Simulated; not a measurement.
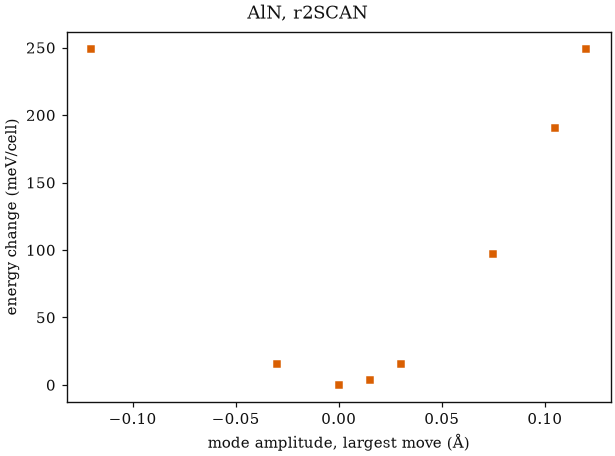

The picture above shows the energy change against mode amplitude for AlN, space group P6_3mc (No. 186).

Starting cell:
```yaml
crystal:
  lattice:
    - [-3.10667, 0.00000, 0.00000]
    - [0.00000, 5.38090, 0.00000]
    - [1.55333, -2.69045, -4.97840]
  atoms:
    - { symbol: Al, position: [0.99915, 0.33249, 0.99831] }
    - { symbol: Al, position: [0.49915, 0.83249, 0.99831] }
    - { symbol: Al, position: [0.24915, 0.91582, 0.49831] }
    - { symbol: Al, position: [0.74915, 0.41582, 0.49831] }
    - { symbol: N, position: [0.80835, 0.14168, 0.61669] }
    - { symbol: N, position: [0.30835, 0.64168, 0.61669] }
    - { symbol: N, position: [0.05835, 0.72501, 0.11669] }
    - { symbol: N, position: [0.55835, 0.22501, 0.11669] }
```

Displacement pattern for amplitude 1 (x, y, z for each atom, in the order of the cell):
```csv
atom,x,y,z
Al1,-1.00,0.00,0.00
Al2,-1.00,0.00,0.00
Al3,1.00,0.00,0.00
Al4,1.00,0.00,0.00
N5,0.88,0.00,0.00
N6,0.88,0.00,0.00
N7,-0.88,0.00,0.00
N8,-0.88,0.00,0.00
```

Computed with an electronic-structure code: a normal mode of the cell frozen into a crystal at growing amplitude, by plane-wave density functional theory with PAW datasets, free energies less that of the undisturbed cell; scalar-relativistic. Level: r2SCAN, no spin polarisation.

- wave cutoff: 500 eV
- k mesh: 8×8×8
- occupations: Gaussian
- smearing width: 0.05 eV
- k shift: (0, 0, 0) (mesh steps)
- start: relaxed

The points at mode amplitude −0.09, −0.03, 0.06 and 0.12 follow from computed ones by symmetry.

The points at mode amplitude −0.090 Å, −0.060 Å, 0.045 Å, 0.060 Å and 0.090 Å are left out of the plot. What values does the calculation give there?

| mode amplitude, largest move (Å) | energy change (meV/cell) |
| --- | --- |
| −0.090 | 140.1 |
| −0.060 | 62.3 |
| 0.045 | 35.0 |
| 0.060 | 62.3 |
| 0.090 | 140.1 |

Run times: 8 of the runs behind this (r2SCAN single point; inputs of 8 atoms) took 26 to 40 s of wall time each (median 30 s), on 2 threads of Arm Neoverse V2. Launch command: `dft run input.yaml --threads 2 --pin off --max-ram 5120MiB --backend cpu --events-out ev --progress --plain --runs-dir out`. The hosts were shared, and the program was a development build.
